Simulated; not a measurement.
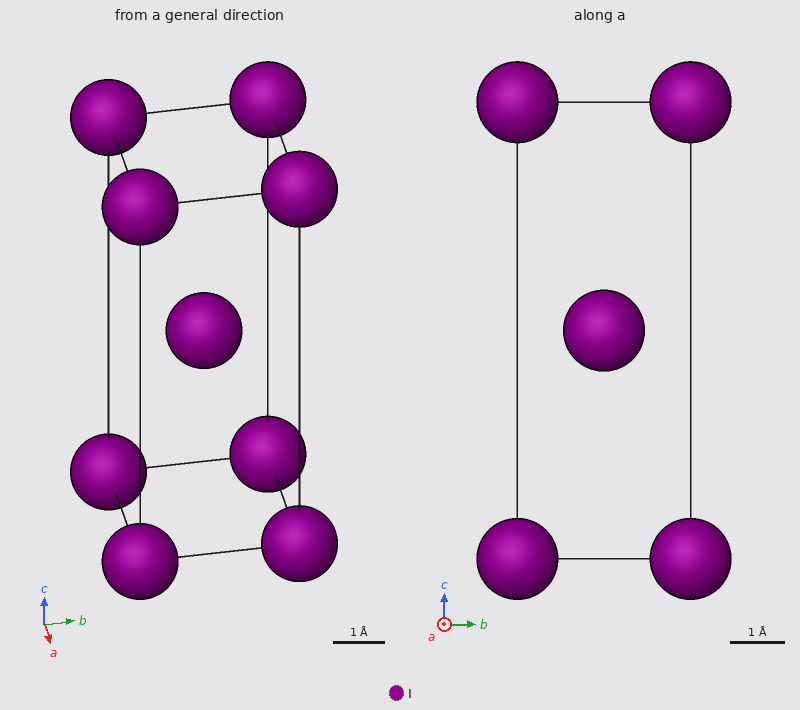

The image is a spheres-only drawing of a crystal, viewed from a general direction and along the a axis. The wireframe shows the conventional unit cell.

The cell is given by a = 3.235 Å, b = 3.235 Å, c = 8.530 Å, α = 90.00°, β = 90.00°, γ = 90.00°.

> What is the number of atoms per cell?

2 (iodine), counting shared atoms by their share.

> What are the crystal system and the lattice centring?

Body-centred tetragonal.

> Identify the space group.

I4/mmm (No. 139), with I on 2a.

Its origin is a structure listed in the Materials Project. Earlier steps of the study may have refined or changed the cell and positions. It was the input of a calculation with the program.

Run time: the r2SCAN single point behind this needed 2.4 s (wall time) on one thread (processor not recorded). The program was a development build.
